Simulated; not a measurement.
```
Sr Sn O
1.0
     5.73681    0.00000    0.00000
     0.00000    5.73681    0.00000
     0.00000    0.00000   12.29576
Sr Sn O
8 4 16
Direct
  0.76298 0.26298 0.39728
  0.26298 0.23702 0.60272
  0.73702 0.76298 0.60272
  0.23702 0.73702 0.39728
  0.73702 0.23702 0.10272
  0.23702 0.26298 0.89728
  0.76298 0.73702 0.89728
  0.26298 0.76298 0.10272
  0.75000 0.25000 0.75000
  0.25000 0.25000 0.25000
  0.75000 0.75000 0.25000
  0.25000 0.75000 0.75000
  0.70735 0.20735 0.58505
  0.20735 0.29265 0.41495
  0.79265 0.70735 0.41495
  0.29265 0.79265 0.58505
  0.79265 0.29265 0.91495
  0.29265 0.20735 0.08505
  0.70735 0.79265 0.08505
  0.20735 0.70735 0.91495
  0.00000 0.00000 0.25000
  0.50000 0.50000 0.75000
  0.50000 0.50000 0.25000
  0.00000 0.00000 0.75000
  0.50000 0.00000 0.78087
  0.00000 0.50000 0.21913
  0.00000 0.50000 0.71913
  0.50000 0.00000 0.28087
```

Space group P4₂/ncm; a structure from a database of computed crystals, not necessarily the ambient phase; changed on purpose from its base cell (volume × 0.94, shape and atoms relaxed); computed pressure about 8 GPa in this cell.

Level of theory: DFT PBE, scalar-relativistic, plane waves, PAW.

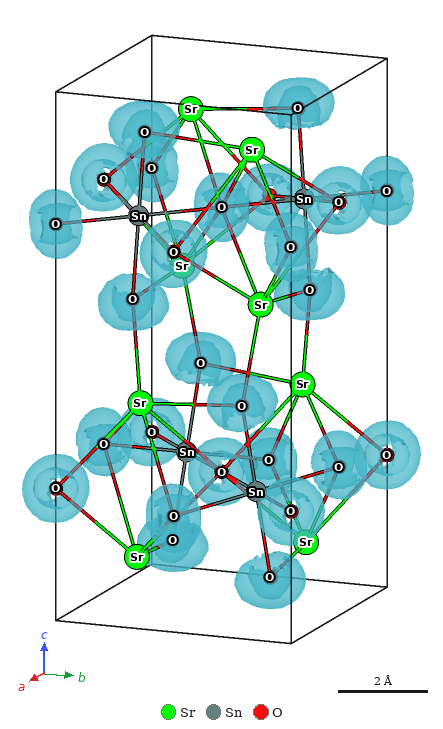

Sr2SnO4. Isosurface of the electron localisation function at 0.8 (cyan), seen slightly off an axis. Core shells and regions of very low density are left out. Sticks mark near contacts.

**Where are the electrons localised?**

At this value the surface marks out 16 regions wrapped around O (the valence shell of each), counted in one cell of 28 atoms. Any copies at cell faces, edges or corners count once. Along the contacts the grid gives the following. Sn–O (2.03 Å): the ELF peaks at about 0.80 in the valence shell of O, 0.6 Å from its nucleus, and is about 0.20 at the midpoint: no localised pair shows between them. Sr–O (2.35 Å): the ELF peaks at about 0.80 in the valence shell of O, 0.6 Å from its nucleus, and drops to about 0.10 between the two atoms; an ionic contact with no shared pair.

**Does the calculation make it a metal, or give it a gap?**

It is gapped, with a Kohn–Sham gap of 3.2 eV on the k-point mesh, an upper bound to the gap of this method.

Time and hardware: the PBE fixed-volume relaxation behind this (28 atoms in its input) took 54 s of wall time on 8 threads of Arm Neoverse V1, with a peak memory of 2.6 GiB. The command was `dft run input.yaml --threads 8 --pin off --max-ram 22528MiB --backend cpu --events-out ev --progress --plain --runs-dir out`. The host was shared, and the program was a development build.
